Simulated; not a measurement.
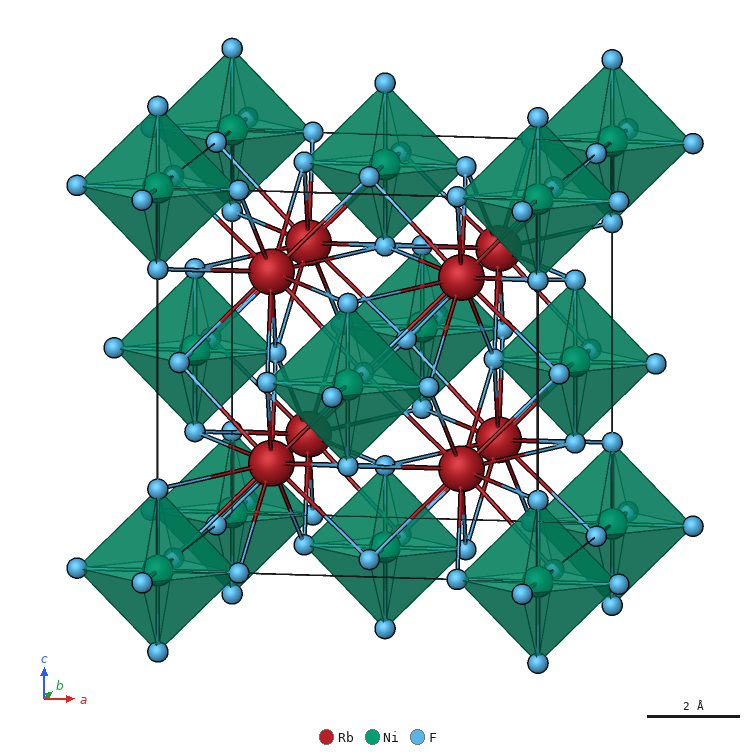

Shown here is a polyhedral view of the crystal, taken slightly off an axis. The lines enclose the conventional unit cell; boundary atoms appear with their images. A few atoms beyond the faces are included.

Size of the cell: a = 8.50 Å, b = 8.50 Å, c = 8.50 Å, α = 90.00°, β = 90.00°, γ = 90.00°.

Contacts drawn as bonds: F–Ni up to 2.28 Å, F–Rb up to 3.60 Å (cut-off distances).

The composition is Rb2NiF6.

**State the lattice type.**

Face-centred cubic.

**To which atoms is each F bonded?**

Four Rb and one Ni in a distorted square pyramidal arrangement (about 3.0 Å to Rb, 1.8 Å to Ni).

**Which atoms are bonded to Ni?**

Each Ni has six F in an octahedral arrangement at about 1.8 Å.

**What is the topology of the bonding, in broad terms?**

With all bonds counted the structure is a three-dimensional framework. Leaving out the bonds to Rb, what remains is separate NiF6 groups.

**What are the polyhedra, and do they share corners, edges or faces?**

The polyhedra are NiF6 octahedra; they share no atoms with one another.

The structure was taken from a structure based on an entry of the Materials Project. The geometry comes from a coarse first relaxation with DFT PBE+U+D3(BJ), scalar-relativistic, plane waves, PAW.

Time and hardware: the PBE+U+D3(BJ) cell relaxation behind this (9 atoms in its input) needed 30 s (wall time) on 2 threads of Intel Xeon Platinum 8559C (Emerald Rapids), with a peak memory of 0.65 GiB. Command: `dft run input.yaml --threads 2 --pin off --max-ram 5120MiB --backend cpu --events-out ev --progress --plain --runs-dir out`. The host was shared, and the program was a development build.
